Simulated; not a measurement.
## Geometry relaxation of Hf7O16 (charge −1) (part 1 of 4)

System: Hf7O16 (defect cell, 23 atoms in the cell, total charge −1).
Method: DFT PBEsol, scalar-relativistic, plane waves, PAW, spin-polarised.

The structure derives from a Materials Project entry. It belongs to a series of runs on one base structure; here: V_Hf, charge -1, atoms relaxed at the host's cell. Figures and captions count atoms from 1; the log counts them from 0 in places.

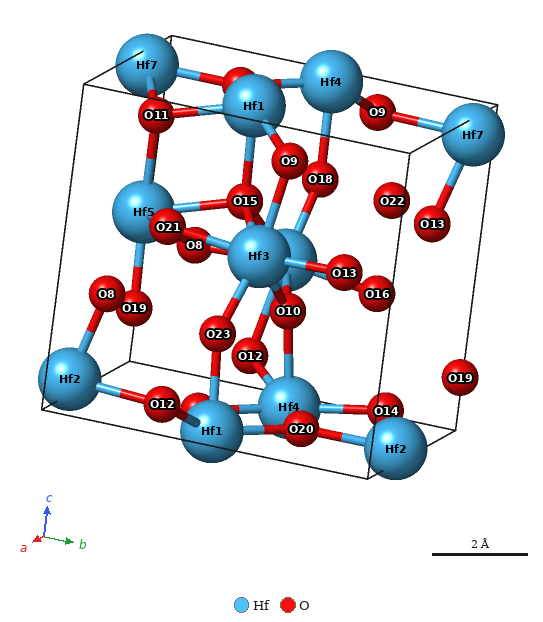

*The structure as given in the input (ball-and-stick view of the cell of the calculation, seen slightly off an axis; atoms are numbered from 1 in the order of the input). An atom can appear more than once, as a periodic image.*

The input
```yaml
crystal:
  lattice:
    - [4.2172845437, 0.0, 5.1949679113]
    - [-5.0956762395, 5.1770571806, 0.0019234373]
    - [-5.0956762395, -5.1770571806, 0.0019234373]
  atoms:
    - { symbol: Hf, position: [0.7184697727, 0.4481970373, 0.9869335162] }
    - { symbol: Hf, position: [0.787788351, 0.0204953622, 0.0667248336] }
    - { symbol: Hf, position: [0.7993362537, 0.5415570936, 0.5562400907] }
    - { symbol: Hf, position: [0.3002385578, 0.5680642071, 0.0240507113] }
    - { symbol: Hf, position: [0.2847563523, 0.0543868169, 0.5122347218] }
    - { symbol: Hf, position: [0.2152045176, 0.4792976931, 0.4438578916] }
    - { symbol: Hf, position: [0.2113143879, 0.9901321938, 0.9376852468] }
    - { symbol: O, position: [1.0109199783, 0.1534953772, 0.3903591929], spin: 0.143 }
    - { symbol: O, position: [0.9870327135, 0.6418054925, 0.8983214498] }
    - { symbol: O, position: [0.4971799702, 0.5744529146, 0.3501089039], spin: 0.143 }
    - { symbol: O, position: [0.5259652377, 0.1135017325, 0.8578245043] }
    - { symbol: O, position: [0.0123228264, 0.3602600889, 0.0952846718] }
    - { symbol: O, position: [0.0426978507, 0.8609040161, 0.6109935856], spin: 0.143 }
    - { symbol: O, position: [0.4724429678, 0.8984801529, 0.1099032379], spin: 0.143 }
    - { symbol: O, position: [0.4972174965, 0.4035582235, 0.6506106189] }
    - { symbol: O, position: [0.2538541906, 0.7745592224, 0.4100388969], spin: 0.143 }
    - { symbol: O, position: [0.3416476321, 0.307878069, 0.9635370306] }
    - { symbol: O, position: [0.1772865034, 0.5421849569, 0.7002857295] }
    - { symbol: O, position: [0.1700830212, 0.0346905117, 0.1955344457] }
    - { symbol: O, position: [0.676244965, 0.7030033669, 0.043090608] }
    - { symbol: O, position: [0.6631596329, 0.2232491015, 0.5599616025], spin: 0.143 }
    - { symbol: O, position: [0.8123389204, 0.9188927809, 0.8101259336], spin: 0.143 }
    - { symbol: O, position: [0.8354332681, 0.4560003792, 0.3055542008] }
  host:
    lattice:
      - [5.0956762395, 0.0, -0.0019234373]
      - [0.0, 5.1770571806, 0.0]
      - [-0.8783916959, 0.0, 5.1968913486]
    atoms:
      - { symbol: Hf, position: [0.2771467369, 0.4570458332, 0.7081795841] }
      - { symbol: Hf, position: [0.7228532631, 0.9570458332, 0.7918204159] }
      - { symbol: Hf, position: [0.7228532631, 0.5429541668, 0.2918204159] }
      - { symbol: Hf, position: [0.2771467369, 0.0429541668, 0.2081795841] }
      - { symbol: O, position: [0.4471346452, 0.7418166541, 0.9799930223] }
      - { symbol: O, position: [0.5528653548, 0.2418166541, 0.5200069777] }
      - { symbol: O, position: [0.5528653548, 0.2581833459, 0.0200069777] }
      - { symbol: O, position: [0.4471346452, 0.7581833459, 0.4799930223] }
      - { symbol: O, position: [0.0712348773, 0.3373418005, 0.3408778816] }
      - { symbol: O, position: [0.9287651227, 0.8373418005, 0.1591221184] }
      - { symbol: O, position: [0.9287651227, 0.6626581995, 0.6591221184] }
      - { symbol: O, position: [0.0712348773, 0.1626581995, 0.8408778816] }
total_charge: -1
basis:
  ecutwfc: 420
  xc_grid: 2
kpoints:
  mp_grid: { grid: [2, 2, 2], shift: [0.5, 0.5, 0.5] }
hamiltonian:
  xc: pbesol
scf:
  occupations: { method: gaussian, width: 0.02 }
  lower_state_search: "off"
output:
  forces: true
  stress: false
  eigenvalues: true
  populations: true
  charged_corrections:
    defect_position: [0.70817958, 0.94403934, 0.48699351]
    epsilon: [[20.6256, 0.0, 1.3529], [0.0, 18.8206, 0.0], [1.3529, 0.0, 15.2574]]
  write_density: true
  write_potential: true
  elf: true
  volumetric_format: npy
magnetization:
  spin_polarized: true
relax:
  adjacent_minimum: "off"
  f_tol: 0.03
  max_steps: 40
```

Run as:
```bash
dft run input.yaml --threads 8 --pin off --max-ram 16384MiB --backend cpu --events-out ev --progress --plain --runs-dir out
```

Log
```
Engine: dft, aarch64-unknown-linux-gnu
Pseudopotentials: kind: paw
Pseudopotential: Hf, paw, valence charge 26, recommended cutoff 420 eV (normal), Hf.paw
Pseudopotential: O, paw, valence charge 6, recommended cutoff 420 eV (normal), O.paw
Functional definition: PBEsol
  exchange = pbesol_x
  correlation = pbesol_c
Crystal: 23 atoms, lattice volume = 274.177 Å³
Basis set: ecut = 420 eV, 5369 PW (Γ), exchange–correlation on 90×100×100 points (8 copies of the dense FFT grid, shifted against one another)
Bands: 169, of which v1, the nominal top of the filled ones, is band 140 counted from 1 (139 counted from 0)
Symmetry: 1 space group operations
Space group: P1 (ITA 1), of the structure as read, at distance tolerance 6.5e-5 Å
Magnetic group: BNS 1.1 (UNI 1), of the structure as read, at distance tolerance 6.5e-5 Å
k-points: 4 of 8 (time reversal used)
Non-local potential: Hf, projectors of the file, l = 0: 3, l = 1: 2, l = 2: 2, l = 3: 3
Non-local potential: O, projectors of the file, l = 0: 2, l = 1: 2, l = 2: 1
PAW form: soft (Blöchl's): semilocal exchange-correlation on the pseudo side does not see the compensation charge
PAW frozen core: Hf, regenerated for the run's functional, and the local potential with it (the file was generated under x = pbe(κ = 0.804, μ = 0.2195149727645171), c = pbe(β = 0.06672455060314922))
PAW frozen core: O, regenerated for the run's functional, and the local potential with it (the file was generated under x = pbe(κ = 0.804, μ = 0.2195149727645171), c = pbe(β = 0.06672455060314922))
PAW one-centre angular grid: Hf, 590 points (default); XC on 64 Gauss nodes
PAW one-centre angular grid: O, 110 points (default); XC on 64 Gauss nodes
Initial density: superposition of atomic densities (chi_scale 0.1, normalization cell, long waves kept (reshape's long-wave potential 0.14 eV rms))
Starting moments: Σ|m| = 1.001 μB on 7 of 23 sites
Initial wavefunctions: pseudopotential atomic-orbital guess
Functional: x = pbesol(κ = 0.804, μ = 0.12345679012345678), c = pbesol(β = 0.046)
SCF iter   1: F=—  HF=-118183.062379 eV  |F-HF|=—  |Δ(HF+E_count)|=         —  Δρ=5.99e-2 (↑5.28e-2 ↓5.99e-2)  dr2=3.86e1  dr2_m=1.46e-1  M=0.880 μB ∫|m|=0.997 μB  β_m=0.30  ethr=3.10e-3  ⟨swp⟩=6.0  Hψ=4103  notcnv=0  defer=105
preconditioner: auto → Resta (q_TF=auto, 2.736 Å⁻¹)  ε∞=5.0  [insulator: Δε(μ)=0.020 eV  Ē_g=18.312 eV  σ=0.020 eV  W_gap=0.52  n_scr=96 (ndim 8)  ℏωp=36.5 eV  f_vac=0.050  D(μ)=11.00/eV (n_scr^D=80)  ε∞_Penn≈5.0]
spin=Collinear: Resta preconditioning applied to the charge; magnetization (m = ρ↑ − ρ↓) channel mixes plain (no charge-response kernel on spin).
SCF iter   2: F=—  HF=-118177.916445 eV  |F-HF|=—  |Δ(HF+E_count)|=    5.15e0  Δρ=4.70e-2 (↑4.14e-2 ↓4.70e-2)  dr2=2.74e1  dr2_m=1.15e-1  M=0.500 μB ∫|m|=0.668 μB  β_m=0.30  ethr=3.10e-3  ⟨swp⟩=2.0  Hψ=2423  notcnv=0  defer=178
SCF iter   3: F=—  HF=-118177.920716 eV  |F-HF|=—  |Δ(HF+E_count)|=   4.27e-3  Δρ=4.53e-2 (↑3.23e-2 ↓4.53e-2)  dr2=1.85e1  dr2_m=2.66e-1  M=1.000 μB ∫|m|=1.093 μB  β_m=0.30  ethr=3.10e-3  ⟨swp⟩=2.0  Hψ=2500  notcnv=0  defer=180
SCF iter   4: F=—  HF=-118175.976505 eV  |F-HF|=—  |Δ(HF+E_count)|=    1.94e0  Δρ=2.87e-2 (↑1.98e-2 ↓2.87e-2)  dr2=7.43e0  dr2_m=1.89e-1  M=1.232 μB ∫|m|=1.310 μB  β_m=0.30  ethr=3.10e-3  ⟨swp⟩=2.0  Hψ=1366  notcnv=0  defer=180
SCF iter   5: F=—  HF=-118175.535580 eV  |F-HF|=—  |Δ(HF+E_count)|=   4.41e-1  Δρ=3.24e-2 (↑1.50e-2 ↓3.24e-2)  dr2=7.58e0  dr2_m=3.71e-1  M=1.697 μB ∫|m|=1.751 μB  β_m=0.30  ethr=2.66e-3  ⟨swp⟩=2.0  Hψ=2396  notcnv=0  defer=180
SCF iter   6: F=—  HF=-118175.757706 eV  |F-HF|=—  |Δ(HF+E_count)|=   2.22e-1  Δρ=4.41e-2 (↑2.99e-2 ↓4.41e-2)  dr2=2.02e1  dr2_m=3.05e-1  M=0.913 μB ∫|m|=1.069 μB  β_m=0.30  ethr=2.66e-3  ⟨swp⟩=2.0  Hψ=1651  notcnv=0  defer=180
SCF iter   7: F=—  HF=-118175.085565 eV  |F-HF|=—  |Δ(HF+E_count)|=   6.72e-1  Δρ=1.57e-2 (↑1.57e-2 ↓1.23e-2)  dr2=7.13e-1  dr2_m=3.50e-1  M=2.604 μB ∫|m|=2.629 μB  β_m=1.00  ethr=2.66e-3  ⟨swp⟩=2.1  Hψ=1569  notcnv=0  defer=176
SCF iter   8: F=—  HF=-118175.350393 eV  |F-HF|=—  |Δ(HF+E_count)|=   2.65e-1  Δρ=1.93e-2 (↑7.52e-3 ↓1.93e-2)  dr2=1.73e0  dr2_m=2.74e-1  M=3.000 μB ∫|m|=3.115 μB  β_m=0.30  ethr=2.55e-4  ⟨swp⟩=2.5  Hψ=2084  notcnv=0  defer=176
SCF iter   9: F=—  HF=-118175.360073 eV  |F-HF|=—  |Δ(HF+E_count)|=   9.68e-3  Δρ=1.37e-2 (↑5.47e-3 ↓1.37e-2)  dr2=7.05e-1  dr2_m=1.55e-1  M=3.000 μB ∫|m|=3.139 μB  β_m=0.30  ethr=2.55e-4  ⟨swp⟩=2.0  Hψ=1284  notcnv=0  defer=176
SCF iter  10: F=—  HF=-118175.377913 eV  |F-HF|=—  |Δ(HF+E_count)|=   1.78e-2  Δρ=1.03e-2 (↑4.23e-3 ↓1.03e-2)  dr2=2.74e-1  dr2_m=9.89e-2  M=3.000 μB ∫|m|=3.164 μB  β_m=0.30  ethr=2.53e-4  ⟨swp⟩=1.6  Hψ=1234  notcnv=0  defer=176
SCF iter  11: F=—  HF=-118175.386899 eV  |F-HF|=—  |Δ(HF+E_count)|=   8.99e-3  Δρ=7.93e-3 (↑3.54e-3 ↓7.93e-3)  dr2=6.90e-2  dr2_m=7.38e-2  M=3.000 μB ∫|m|=3.186 μB  β_m=0.30  ethr=9.81e-5  ⟨swp⟩=2.0  Hψ=1503  notcnv=0  defer=176
Mixer restart at iter 11: flushing history
spin-set hold released at iteration 11 (site moments contracting): the magnetisation degrees of freedom join the quasi-Newton model from the next iteration; the mixer history was flushed
SCF iter  12: F=—  HF=-118175.403113 eV  |F-HF|=—  |Δ(HF+E_count)|=   1.62e-2  Δρ=4.71e-3 (↑3.15e-3 ↓4.71e-3)  dr2=2.09e-2  dr2_m=3.29e-2  M=3.000 μB ∫|m|=3.203 μB  β_m=0.47  ethr=2.47e-5  ⟨swp⟩=2.0  Hψ=2003  notcnv=0  defer=176
SCF iter  13: F=—  HF=-118175.422826 eV  |F-HF|=—  |Δ(HF+E_count)|=   1.97e-2  Δρ=5.17e-3 (↑1.73e-3 ↓5.17e-3)  dr2=5.32e-2  dr2_m=2.58e-2  M=3.000 μB ∫|m|=3.229 μB  β_m=0.66  ethr=7.49e-6  ⟨swp⟩=2.0  Hψ=2109  notcnv=0  defer=176
SCF iter  14: F=—  HF=-118175.431364 eV  |F-HF|=—  |Δ(HF+E_count)|=   8.54e-3  Δρ=1.46e-3 (↑5.72e-4 ↓1.46e-3)  dr2=1.35e-2  dr2_m=8.24e-4  M=3.000 μB ∫|m|=3.270 μB  β_m=0.57  ethr=7.49e-6  ⟨swp⟩=2.8  Hψ=2135  notcnv=0  defer=176
SCF iter  15: F=—  HF=-118175.429847 eV  |F-HF|=—  |Δ(HF+E_count)|=   1.52e-3  Δρ=5.88e-4 (↑2.73e-4 ↓5.88e-4)  dr2=1.92e-3  dr2_m=2.02e-4  M=3.000 μB ∫|m|=3.273 μB  β_m=0.73  ethr=4.83e-6  ⟨swp⟩=2.0  Hψ=1805  notcnv=0  defer=176
SCF iter  16: F=—  HF=-118175.430047 eV  |F-HF|=—  |Δ(HF+E_count)|=   2.00e-4  Δρ=2.89e-4 (↑1.70e-4 ↓2.89e-4)  dr2=6.47e-4  dr2_m=1.83e-5  M=3.000 μB ∫|m|=3.270 μB  β_m=0.62  ethr=6.87e-7  ⟨swp⟩=2.0  Hψ=2008  notcnv=0  defer=176
SCF iter  17: F=—  HF=-118175.430027 eV  |F-HF|=—  |Δ(HF+E_count)|=   1.98e-5  Δρ=2.30e-4 (↑5.88e-5 ↓2.30e-4)  dr2=1.98e-4  dr2_m=2.68e-5  M=3.000 μB ∫|m|=3.270 μB  β_m=0.78  ethr=2.32e-7  ⟨swp⟩=2.0  Hψ=2022  notcnv=0  defer=176
SCF iter  18: F=—  HF=-118175.430069 eV  |F-HF|=—  |Δ(HF+E_count)|=   4.18e-5  Δρ=1.33e-4 (↑6.52e-5 ↓1.33e-4)  dr2=1.13e-4  dr2_m=4.78e-6  M=3.000 μB ∫|m|=3.271 μB  β_m=0.66  ethr=7.09e-8  ⟨swp⟩=2.0  Hψ=2044  notcnv=0  defer=176
SCF iter  19: F=-118175.430074 eV  HF=-118175.430069 eV  |F-HF|=4.74e-6  |Δ(HF+E_count)|=   8.70e-7  Δρ=2.77e-5 (↑1.84e-5 ↓2.77e-5)  dr2=8.60e-6  dr2_m=2.46e-7  M=3.000 μB ∫|m|=3.271 μB  ethr=8.06e-9  ⟨swp⟩=15.9  Hψ=12596  notcnv=0
SCF 1 converged in 19 iterations: F = -118175.430074 eV  dr2 = 8.60e-6
  greatest PAW one-centre occupation: 0.999 electrons in one spin orbital (limit 2), on the Hf atom at site 2 (counted from 0), in its partial waves of l = 3
relax step   1: F+E_penalty+E_count = -118175.43007423 eV  Δ(F+E_penalty+E_count) = +0.000e0 eV  max|allowed force component| = 5.261e-1 eV/Å  Δτ_max = 0.0000 Å  (19 SCF iters, dr2 threshold 2.25e-5 eV, accepted)
Initial density: handed on by an earlier stage of this run
Starting moments: Σ|m| = 1.001 μB on 7 of 23 sites; this step starts from the density that it was given
Initial wavefunctions: those handed on with the density
iter 1 solved again at ethr=3.67e-5 eV; its pass at ethr=3.10e-3 eV (dr2=1.02e-1 eV) is discarded
SCF iter   1: F=—  HF=-118175.488024 eV  |F-HF|=—  |Δ(HF+E_count)|=         —  Δρ=5.29e-3 (↑1.94e-3 ↓5.29e-3)  dr2=9.94e-2  dr2_m=1.62e-2  M=3.000 μB ∫|m|=3.269 μB  β_m=0.30  ethr=3.67e-5  ⟨swp⟩=1.1  Hψ=3228  notcnv=0  defer=190
preconditioner: auto → Resta (q_TF=auto, 2.736 Å⁻¹)  ε∞=5.3  [insulator: Δε(μ)=0.083 eV  Ē_g=17.670 eV  σ=0.020 eV  W_gap=0.52  n_scr=96 (ndim 8)  ℏωp=36.5 eV  f_vac=0.106  D(μ)=17.53/eV (n_scr^D=182)  ε∞_Penn≈5.3]
spin=Collinear: Resta preconditioning applied to the charge; magnetization (m = ρ↑ − ρ↓) channel mixes plain (no charge-response kernel on spin).
SCF iter   2: F=—  HF=-118175.480429 eV  |F-HF|=—  |Δ(HF+E_count)|=   7.60e-3  Δρ=2.51e-3 (↑1.48e-3 ↓2.51e-3)  dr2=1.27e-2  dr2_m=4.14e-3  M=3.000 μB ∫|m|=3.269 μB  β_m=0.33  ethr=3.56e-5  ⟨swp⟩=2.0  Hψ=1467  notcnv=0  defer=190
preconditioner: auto → Kerker (q_TF=auto, 2.736 Å⁻¹)  [metal: Δε(μ)=0.019 eV  Ē_g=17.686 eV  σ=0.020 eV  W_gap=0.49  n_scr=96 (ndim 8)  ℏωp=36.5 eV  f_vac=0.106  D(μ)=13.86/eV (n_scr^D=128)]
spin=Collinear: Kerker preconditioning applied to the charge; magnetization (m = ρ↑ − ρ↓) channel mixes plain (no charge-response kernel on spin).
SCF iter   3: F=—  HF=-118175.480449 eV  |F-HF|=—  |Δ(HF+E_count)|=   2.03e-5  Δρ=1.75e-3 (↑9.91e-4 ↓1.75e-3)  dr2=6.13e-3  dr2_m=2.30e-3  M=3.000 μB ∫|m|=3.270 μB  β_m=0.56  ethr=4.56e-6  ⟨swp⟩=2.0  Hψ=1304  notcnv=0  defer=190
SCF iter   4: F=—  HF=-118175.480885 eV  |F-HF|=—  |Δ(HF+E_count)|=   4.35e-4  Δρ=6.07e-4 (↑2.30e-4 ↓6.07e-4)  dr2=1.48e-3  dr2_m=1.91e-4  M=3.000 μB ∫|m|=3.271 μB  β_m=0.51  ethr=2.20e-6  ⟨swp⟩=2.0  Hψ=2265  notcnv=0  defer=190
SCF iter   5: F=—  HF=-118175.480777 eV  |F-HF|=—  |Δ(HF+E_count)|=   1.08e-4  Δρ=1.78e-4 (↑1.15e-4 ↓1.78e-4)  dr2=1.99e-4  dr2_m=1.65e-5  M=3.000 μB ∫|m|=3.271 μB  β_m=0.62  ethr=5.31e-7  ⟨swp⟩=2.0  Hψ=1916  notcnv=0  defer=190
SCF iter   6: F=—  HF=-118175.480774 eV  |F-HF|=—  |Δ(HF+E_count)|=   2.98e-6  Δρ=1.29e-4 (↑6.89e-5 ↓1.29e-4)  dr2=1.01e-4  dr2_m=6.99e-6  M=3.000 μB ∫|m|=3.271 μB  β_m=0.66  ethr=7.14e-8  ⟨swp⟩=2.0  Hψ=1938  notcnv=0  defer=190
SCF iter   7: F=—  HF=-118175.480769 eV  |F-HF|=—  |Δ(HF+E_count)|=   4.63e-6  Δρ=5.09e-5 (↑3.19e-5 ↓5.09e-5)  dr2=2.47e-5  dr2_m=9.27e-7  M=3.000 μB ∫|m|=3.271 μB  β_m=0.66  ethr=3.61e-8  ⟨swp⟩=2.0  Hψ=1957  notcnv=0  defer=190
SCF iter   8: F=-118175.480766 eV  HF=-118175.480769 eV  |F-HF|=3.49e-6  |Δ(HF+E_count)|=   1.20e-7  Δρ=3.07e-5 (↑1.81e-5 ↓3.07e-5)  dr2=9.19e-6  dr2_m=4.93e-7  M=3.000 μB ∫|m|=3.271 μB  ethr=6.20e-9  ⟨swp⟩=16.0  Hψ=12012  notcnv=0
SCF 2 converged in 8 iterations: F = -118175.480766 eV  dr2 = 9.19e-6
[... from here on the iterations of each SCF are left out, up to the last one ...]
  Residual-converged pass: ⟨swp⟩=1.0  Hψ=1384  notcnv=0  max |occ|·‖R‖ = 7.0e-9 eV (tolerance 1.0e-8 eV)  dr2=9.19e-6  dr2_m=4.93e-7  dr2_onsite=3.31e-7  max |Δocc| = 2.7e-11
relax step   2: F+E_penalty+E_count = -118175.48076550 eV  Δ(F+E_penalty+E_count) = -5.069e-2 eV  max|allowed force component| = 1.953e-1 eV/Å  Δτ_max = 0.0388 Å  (8 SCF iters, dr2 threshold 1.73e-5 eV, accepted)
preconditioner: auto → Resta (q_TF=auto, 2.736 Å⁻¹)  ε∞=5.3  [insulator: Δε(μ)=0.086 eV  Ē_g=17.665 eV  σ=0.020 eV  W_gap=0.55  n_scr=96 (ndim 8)  ℏωp=36.5 eV  f_vac=0.105  D(μ)=18.17/eV (n_scr^D=186)  ε∞_Penn≈5.3]
spin=Collinear: Resta preconditioning applied to the charge; magnetization (m = ρ↑ − ρ↓) channel mixes plain (no charge-response kernel on spin).
preconditioner: auto → Kerker (q_TF=auto, 2.736 Å⁻¹)  [metal: Δε(μ)=0.010 eV  Ē_g=17.682 eV  σ=0.020 eV  W_gap=0.27  n_scr=96 (ndim 8)  ℏωp=36.5 eV  f_vac=0.105  D(μ)=16.45/eV (n_scr^D=162)]
spin=Collinear: Kerker preconditioning applied to the charge; magnetization (m = ρ↑ − ρ↓) channel mixes plain (no charge-response kernel on spin).
SCF 3 converged in 9 iterations: F = -118175.489718 eV  dr2 = 9.83e-7
relax step   3: F+E_penalty+E_count = -118175.48971789 eV  Δ(F+E_penalty+E_count) = -8.952e-3 eV  max|allowed force component| = 9.619e-2 eV/Å  Δτ_max = 0.0170 Å  (9 SCF iters, dr2 threshold 2.38e-6 eV, accepted)
preconditioner: auto → Resta (q_TF=auto, 2.736 Å⁻¹)  ε∞=5.3  [insulator: Δε(μ)=0.090 eV  Ē_g=17.664 eV  σ=0.020 eV  W_gap=0.53  n_scr=96 (ndim 8)  ℏωp=36.5 eV  f_vac=0.105  D(μ)=18.29/eV (n_scr^D=186)  ε∞_Penn≈5.3]
spin=Collinear: Resta preconditioning applied to the charge; magnetization (m = ρ↑ − ρ↓) channel mixes plain (no charge-response kernel on spin).
SCF 4 converged in 10 iterations: F = -118175.488563 eV  dr2 = 6.77e-7
relax step   4: F+E_penalty+E_count = -118175.48856291 eV  Δ(F+E_penalty+E_count) = +1.155e-3 eV  max|allowed force component| = 8.954e-2 eV/Å  Δτ_max = 0.0312 Å  (10 SCF iters, dr2 threshold 1.28e-6 eV, rejected (line search))
preconditioner: auto → Resta (q_TF=auto, 2.736 Å⁻¹)  ε∞=5.3  [insulator: Δε(μ)=0.082 eV  Ē_g=17.665 eV  σ=0.020 eV  W_gap=0.58  n_scr=96 (ndim 8)  ℏωp=36.5 eV  f_vac=0.105  D(μ)=18.14/eV (n_scr^D=186)  ε∞_Penn≈5.3]
spin=Collinear: Resta preconditioning applied to the charge; magnetization (m = ρ↑ − ρ↓) channel mixes plain (no charge-response kernel on spin).
SCF 5 converged in 12 iterations: F = -118175.491654 eV  dr2 = 4.35e-8
relax step   5: F+E_penalty+E_count = -118175.49165367 eV  Δ(F+E_penalty+E_count) = -1.936e-3 eV  max|allowed force component| = 3.069e-2 eV/Å  Δτ_max = 0.0093 Å  (12 SCF iters, accepted)
```

Timing: the PBEsol relaxation behind this (23 atoms in its input) took 80 s of wall time on 8 threads of Arm Neoverse V1, with a peak memory of 1.9 GiB. The machine was shared, and the program was a development build.
